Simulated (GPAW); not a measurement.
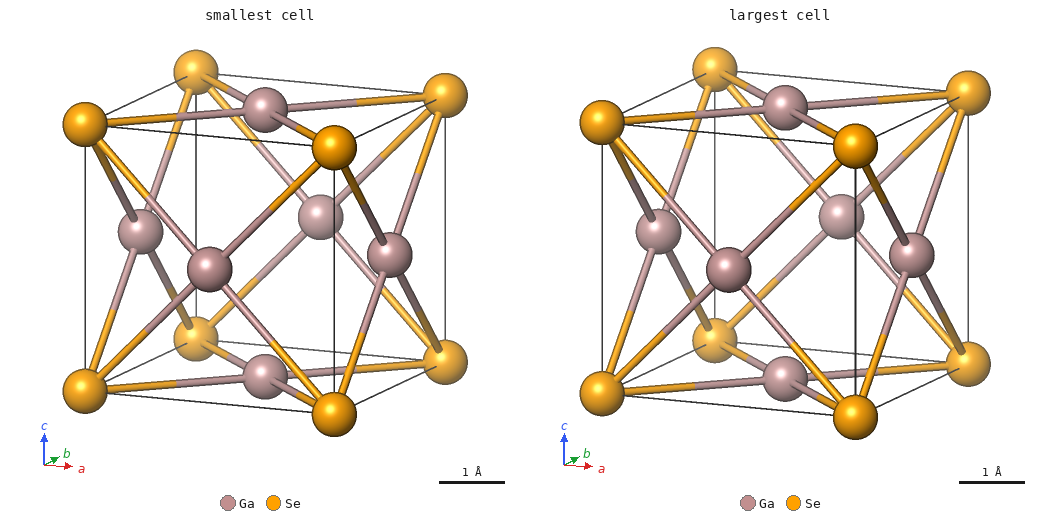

Ga3Se, Cu₃Au (L1₂) type, space group Pm-3m (No. 221), relaxed (cell and atoms, zero pressure) with five choices of dispersion term on top of PBEsol; the smallest and the largest of the relaxed conventional cells are drawn to one scale (sticks follow a distance rule). The start was a structure listed in the Materials Project. It needn't be the stable form of this composition.

Alike in all runs: GPAW 26.7.0; functional PBEsol; potentials PAW data sets generated in the run's folder for this functional; cutoff 600 eV; k mesh 6 × 6 × 6 on the run's cell of 4 atoms; occupations fermi-dirac, width 0.05 eV; no spin polarisation; no spin-orbit coupling. All runs are metallic.

```tsv
level	volume (Å³/atom)	a (Å)
D3	?	?
D4	19.13	4.246
D3(BJ)	18.95	4.232
D3(BJ)-ATM	19.06	4.240
none	19.91	4.302
```

What does D3 give?

Volume 19.39 Å³/atom; a 4.265 Å. That is between D4 and none in volume.

Order the levels by the relaxed volume, smallest first.

D3(BJ) (18.95 Å³/atom), D3(BJ)-ATM (19.06 Å³/atom), D4 (19.13 Å³/atom), D3 (19.39 Å³/atom), none (19.91 Å³/atom). Rows within a few tenths of a per cent can't be told apart.

Caveat: the grids may change between steps; an odd number of electrons without spin polarisation forces a metal, and a magnetic or distorted state may lie lower; the relaxed volumes lie -13 to -9 % from the starting cell; pairwise dispersion terms can overbind metals strongly.

Time and hardware: 5 timed runs behind this (inputs of 4 atoms) took 72 to 90 s of wall time each (median 86 s), on one thread of Arm Neoverse V1. Among them: PBEsol cell relaxation, 72 s; PBEsol+D3 cell relaxation, 85 s; PBEsol+D3(BJ) cell relaxation, 86 s; PBEsol+D4 cell relaxation, 90 s. Each time covers all that its run computed. The hosts were shared with other jobs.
